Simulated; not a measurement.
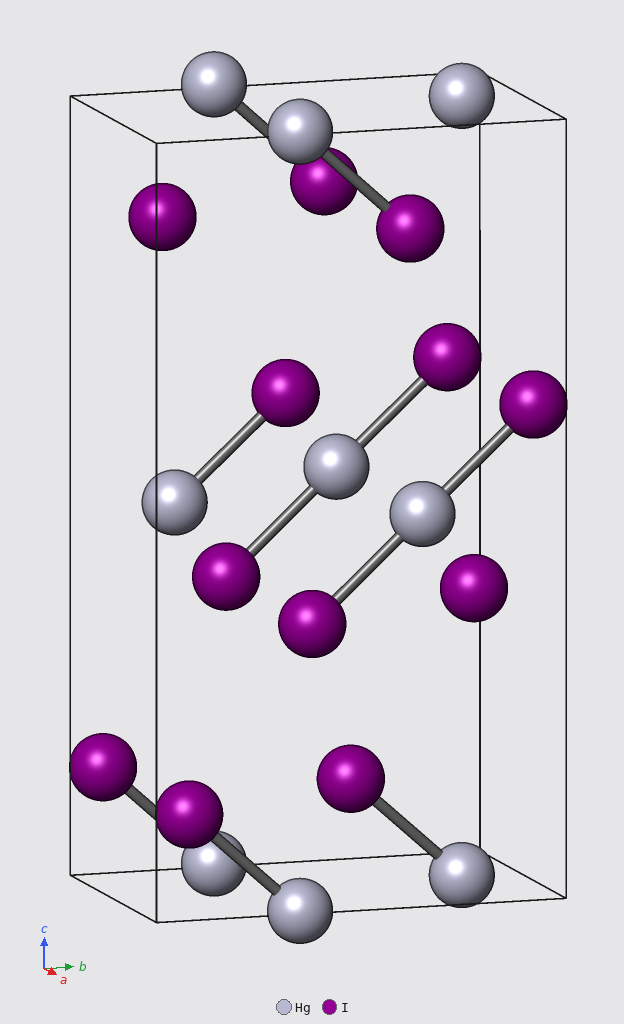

An orthographic ball-and-stick view of the structure, slightly off an axis. The parallelepiped is the conventional unit cell.

Size of the cell: a = 4.692 Å, b = 7.328 Å, c = 13.467 Å, α = 90.00°, β = 90.00°, γ = 90.00°.

Read off the composition.

Answer. HgI₂. The cell holds 4 Hg, 8 I, counting shared atoms by their share.

Identify the Bravais lattice.

Answer. Base-centred orthorhombic.

What is the Hermann-Mauguin symbol of the space group?

Answer. Cmc2_1 (No. 36), with Hg on 4a, I on 4a and I on 4a.

Starting structure: a structure as deposited in the Crystallography Open Database. Earlier steps of the study, as a rule a relaxation of our own, may have changed the cell and positions, so they can lie some per cent off the listed ones. The program was used for an electronic-structure calculation on it.

Time and hardware: the PBEsol single point behind this (6 atoms in its input) took 15 s on 8 threads of Intel Xeon 6975P-C (Granite Rapids), with a peak memory of 1.3 GiB. The host was shared, and the program was a development build.
